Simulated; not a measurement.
Run report: SiC₁₂, geometry relaxation (part 2 of 2)

The same run, continued: SiC₁₂ (slab, 13 atoms in the cell); DFT PBE, scalar-relativistic, plane waves, PAW, PAW set soft_1, no spin polarisation; cutoff 420 eV, 6×3×1 k-mesh, Gaussian smearing of 0.1 eV. The structure derives from a Materials Project entry. The input holds or restrains some coordinates.

**Output, continued**
```
--- Forces (eV/Å), atoms counted from 1 ---
  atom   1  C     -0.12449888     0.47900801     2.15823221
  atom   2  C      0.10751736     0.54198220     2.05679955
  atom   3  C      0.04090357    -0.90724394    -3.64330113
  atom   4  C     -0.03662222    -0.83584655    -3.52280959
  atom   5  C     -0.01059521     0.38152643     1.43028009
  atom   6  C     -0.01007750     0.34691428     1.39763350
  atom   7  C     -0.24166480     0.22883798     0.57408584
  atom   8  C      0.22437582    -0.06258428     0.27962289
  atom   9  C     -1.29257500    -0.22152978    -1.40736631
  atom  10  C      1.24826335    -0.76023595    -3.90436392
  atom  11  C      0.27295727     0.41223584     2.40368651
  atom  12  C     -1.22388243     0.25739950     2.19751823
  atom  13  Si     1.04590399     0.13956592    -0.01995139
  max |Σ_I F_I| component: 6.65e-5 eV/Å
--- Band table (eV; the first three rows and the last of 10) ---
  k-point 0: bands = ["-22.1451", "-20.6370", "-18.3779", "-17.9932", "-17.9096", "-16.4246", "-16.2518", "-14.6204", "-14.3768", "-14.0171", "-11.2574", "-10.6457", "-10.4043", "-10.1742", "-9.4151", "-8.8028", "-8.4244", "-8.2919", "-6.7871", "-6.6177", "-6.1958", "-5.6289", "-5.5212", "-4.1559", "-3.8646", "-3.6955", "-3.2191", "-2.6178", "-2.3294", "-1.3097", "-0.9490", "-0.6786", "0.2702", "0.5488", "0.8250", "1.3319", "2.1229", "2.3709", "2.5491"]
  k-point 1: bands = ["-22.1452", "-20.6370", "-18.3779", "-17.9932", "-17.9096", "-16.4247", "-16.2518", "-14.6204", "-14.3768", "-14.0171", "-11.2574", "-10.6457", "-10.4043", "-10.1744", "-9.4151", "-8.8029", "-8.4244", "-8.2919", "-6.7872", "-6.6178", "-6.1955", "-5.6289", "-5.5211", "-4.1559", "-3.8646", "-3.6966", "-3.2186", "-2.6182", "-2.3424", "-1.3116", "-0.9483", "-0.6789", "0.4065", "0.7364", "1.0131", "1.4894", "1.6533", "1.8843", "2.3286"]
  k-point 2: bands = ["-22.0244", "-20.5240", "-19.1760", "-18.2645", "-17.7596", "-16.2875", "-15.6138", "-15.0081", "-14.0581", "-13.0798", "-11.6117", "-10.8279", "-10.0355", "-9.9588", "-9.8832", "-8.8624", "-8.6714", "-8.3476", "-7.2727", "-6.7394", "-6.4639", "-6.1339", "-5.4842", "-4.1512", "-3.8072", "-3.5868", "-3.2740", "-2.7500", "-2.2971", "-1.1659", "-0.8651", "0.3513", "0.5831", "0.6069", "0.9994", "1.4888", "2.2321", "2.5351", "2.6205"]
  k-point 9: bands = ["-21.1293", "-20.9962", "-19.7485", "-19.4055", "-17.4743", "-17.1674", "-13.9059", "-13.4942", "-12.7011", "-12.2943", "-11.8183", "-11.6285", "-10.5920", "-10.0602", "-9.9951", "-9.4265", "-8.9824", "-8.8088", "-8.4616", "-7.5311", "-7.2234", "-5.7859", "-5.4274", "-5.1384", "-4.2479", "-3.6100", "-3.5913", "-2.5034", "-1.1490", "-0.5506", "-0.3795", "1.6243", "1.7056", "1.8777", "2.0930", "2.3279", "2.5518", "2.6438", "2.9314"]
--- Relaxed structure (2 steps of the walk, 2 accepted, 0 SCFs on fresh bases) ---
  F+E_penalty+E_count = -3635.18828571 eV   max|allowed force component| = 1.995e-2 eV/Å
  atoms:
    - { symbol: C, position: [0.019700504499999997, 0.0788020181, 0.19713450869999996] }
    - { symbol: C, position: [0.5197005045, 0.0788020181, 0.19713450869999996] }
    - { symbol: C, position: [0.2746256306, 0.0985025226, 0.23117041709999997] }
    - { symbol: C, position: [0.7746256306000001, 0.0985025226, 0.23117041709999997] }
    - { symbol: C, position: [0.2844758829, 0.1379035317, 0.2992422339] }
    - { symbol: C, position: [0.7844758829000001, 0.1379035317, 0.2992422339] }
    - { symbol: C, position: [0.0392966974, 0.1571967136, 0.33240235169999993] }
    - { symbol: C, position: [0.5392966973999999, 0.1571967136, 0.33240235169999993] }
    - { symbol: C, position: [0.049676942599999996, 0.19872122679999998, 0.4035397394] }
    - { symbol: C, position: [0.5496769425999999, 0.19872122679999998, 0.4035397394] }
    - { symbol: C, position: [0.3040736089, 0.21631072969999998, 0.4332382874999999] }
    - { symbol: C, position: [0.8040736089, 0.21631072969999998, 0.4332382874999999] }
    - { symbol: Si, position: [0.4290736089, 0.21631072969999998, 0.5173291437] }
```

**Trajectory as extended XYZ (Å, eV, eV/Å), 2 frames, from step=1 to step=2**
```
13
Lattice="4.9327 0.0000 0.0000 -1.2332 8.7859 0.0000 0.0000 0.0000 20.2907" Properties=species:S:1:pos:R:3:forces:R:3 step=1 energy=-3635.18829
C     0.0000    0.6923    4.0000   -0.1245   0.4792   2.1578
C     2.4663    0.6923    4.0000    0.1075   0.5422   2.0565
C     1.2332    0.8654    4.6906    0.0405  -0.9072  -3.6429
C     3.6995    0.8654    4.6906   -0.0362  -0.8357  -3.5222
C     1.2332    1.2116    6.0718   -0.0106   0.3815   1.4302
C     3.6995    1.2116    6.0718   -0.0100   0.3468   1.3973
C     0.0000    1.3811    6.7447   -0.2416   0.2287   0.5734
C     2.4663    1.3811    6.7447    0.2242  -0.0626   0.2795
C     0.0000    1.7459    8.1881   -1.2925  -0.2215  -1.4069
C     2.4663    1.7459    8.1881    1.2482  -0.7601  -3.9038
C     1.2332    1.9005    8.7907    0.2735   0.4123   2.4037
C     3.6995    1.9005    8.7907   -1.2244   0.2574   2.1978
Si    1.8497    1.9005   10.4970    1.0459   0.1395  -0.0199
13
Lattice="4.9327 0.0000 0.0000 -1.2332 8.7859 0.0000 0.0000 0.0000 20.2907" Properties=species:S:1:pos:R:3:forces:R:3 step=2 energy=-3635.18829
C     0.0000    0.6923    4.0000   -0.1245   0.4790   2.1582
C     2.4663    0.6923    4.0000    0.1075   0.5420   2.0568
C     1.2332    0.8654    4.6906    0.0409  -0.9072  -3.6433
C     3.6995    0.8654    4.6906   -0.0366  -0.8358  -3.5228
C     1.2332    1.2116    6.0718   -0.0106   0.3815   1.4303
C     3.6995    1.2116    6.0718   -0.0101   0.3469   1.3976
C     0.0000    1.3811    6.7447   -0.2417   0.2288   0.5741
C     2.4663    1.3811    6.7447    0.2244  -0.0626   0.2796
C     0.0000    1.7459    8.1881   -1.2926  -0.2215  -1.4074
C     2.4663    1.7459    8.1881    1.2483  -0.7602  -3.9044
C     1.2332    1.9005    8.7907    0.2730   0.4122   2.4037
C     3.6995    1.9005    8.7907   -1.2239   0.2574   2.1975
Si    1.8497    1.9005   10.4970    1.0459   0.1396  -0.0200
```

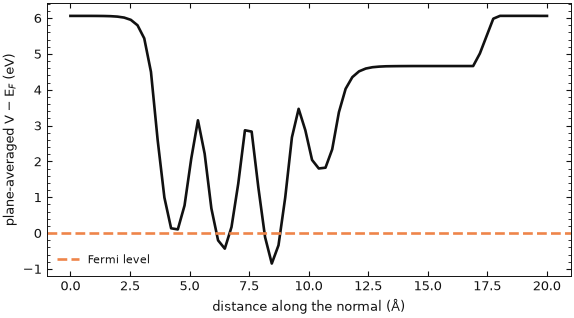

*Plane average of the electrostatic potential energy of an electron across the cell, from the Fermi level.*

The vacuum level lies 4.66 eV above the Fermi level on the upper side and 6.06 eV on the lower.

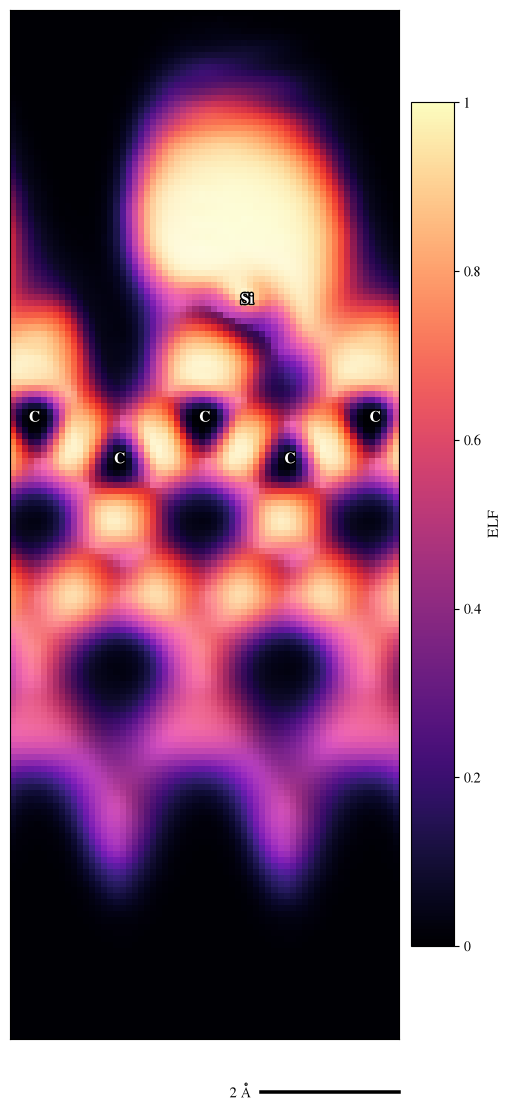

*ELF on the (010) plane of the calculation cell, a cut from vacuum to vacuum.*

Atoms in the plane: C and Si. The plotted fields are those of the smooth pseudo-waves, so they aren't physical inside the PAW spheres.

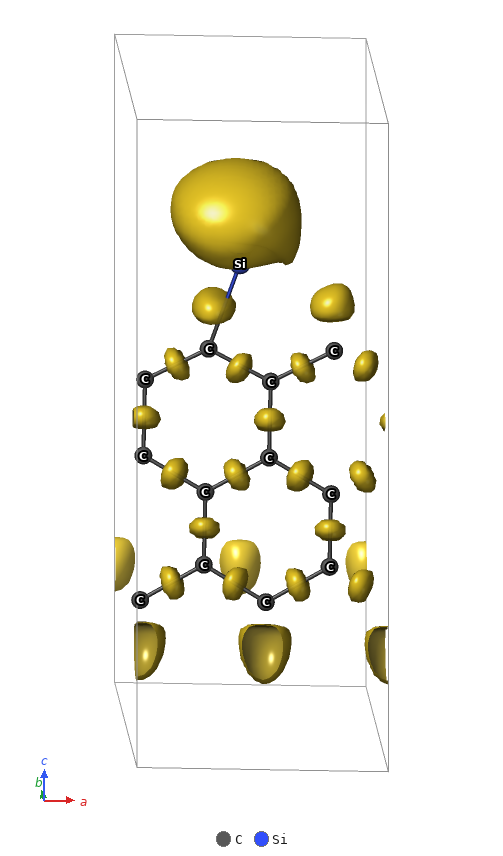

*Isosurface of the electron localisation function at 0.85 (yellow), seen at an oblique angle. Only the valence region is drawn (cores and ρ < 0.01 e/Å³ removed). Sticks mark near contacts.*

Si–C (1.81 Å): the ELF peaks at about 0.90 between the atoms, which marks a covalent bond.

This output came from the following input.

**The input**
```yaml
crystal:
  lattice:
    - [4.9326910638, 0.0, 0.0]
    - [-1.2331727659, 8.7858796652, 0.0]
    - [0.0, 0.0, 20.2907143276]
  atoms:
    - { symbol: C, position: [0.0197005045, 0.0788020181, 0.1971345087] }
    - { symbol: C, position: [0.5197005045, 0.0788020181, 0.1971345087] }
    - { symbol: C, position: [0.2746256306, 0.0985025226, 0.2311704171] }
    - { symbol: C, position: [0.7746256306, 0.0985025226, 0.2311704171] }
    - { symbol: C, position: [0.2844758829, 0.1379035317, 0.2992422339] }
    - { symbol: C, position: [0.7844758829, 0.1379035317, 0.2992422339] }
    - { symbol: C, position: [0.0392966974, 0.1571967136, 0.3324023517] }
    - { symbol: C, position: [0.5392966974, 0.1571967136, 0.3324023517] }
    - { symbol: C, position: [0.0496769426, 0.1987212268, 0.4035397394] }
    - { symbol: C, position: [0.5496769426, 0.1987212268, 0.4035397394] }
    - { symbol: C, position: [0.3040736089, 0.2163107297, 0.4332382875] }
    - { symbol: C, position: [0.8040736089, 0.2163107297, 0.4332382875] }
    - { symbol: Si, position: [0.4290736089, 0.2163107297, 0.5173291437] }
basis:
  ecutwfc: 420
kpoints:
  mp_grid: { grid: [6, 3, 1] }
hamiltonian:
  xc: pbe
  pseudopotentials: { kind: paw, paw: { folder: soft_1 } }
scf:
  occupations: { method: gaussian, width: 0.1 }
output:
  forces: true
  eigenvalues: true
  write_density: true
  write_potential: true
  elf: true
  volumetric_format: npy
relax:
  adjacent_minimum: "off"
  f_tol: 0.025
  max_steps: 16
  constraints:
    - { sites: [0, 1, 2, 3, 4, 5, 6, 7, 8, 9, 10, 11] }
    - { sites: [12], fix: xy }
efield:
  axis: 3
  dipole_correction: true
  ramp_width: 0.04
```

Launch command:
```bash
dft run input.yaml --threads 4 --pin off --max-ram 12288MiB --backend cpu --events-out ev --progress --plain --runs-dir out
```

**Summary**

| quantity | value |
| --- | --- |
| outcome | converged under the restraints of the input |
| electrons treated | 52 |
| free energy | −3635.1883 eV |
| work function, top face | 4.66 eV |
| work function, bottom face | 6.06 eV |
| Fermi energy | −3.551 eV |
| gap on the k-point mesh | none (metallic) |
| final volume | 879.36 Å³ |
| work function (upper face) | 4.66 eV |
| largest force (length of the vector) at the end, held atoms and coordinates included | 4.169 eV/Å |
| hardware | 4 threads of Arm Neoverse V2, 24 GiB of memory available, shared host |
| wall time | 25 s (CPU time 96 s) |
| peak memory | 1.2 GiB |

**Notes**

Notes on the run: the exchange-correlation potential is rough where the density is thin.
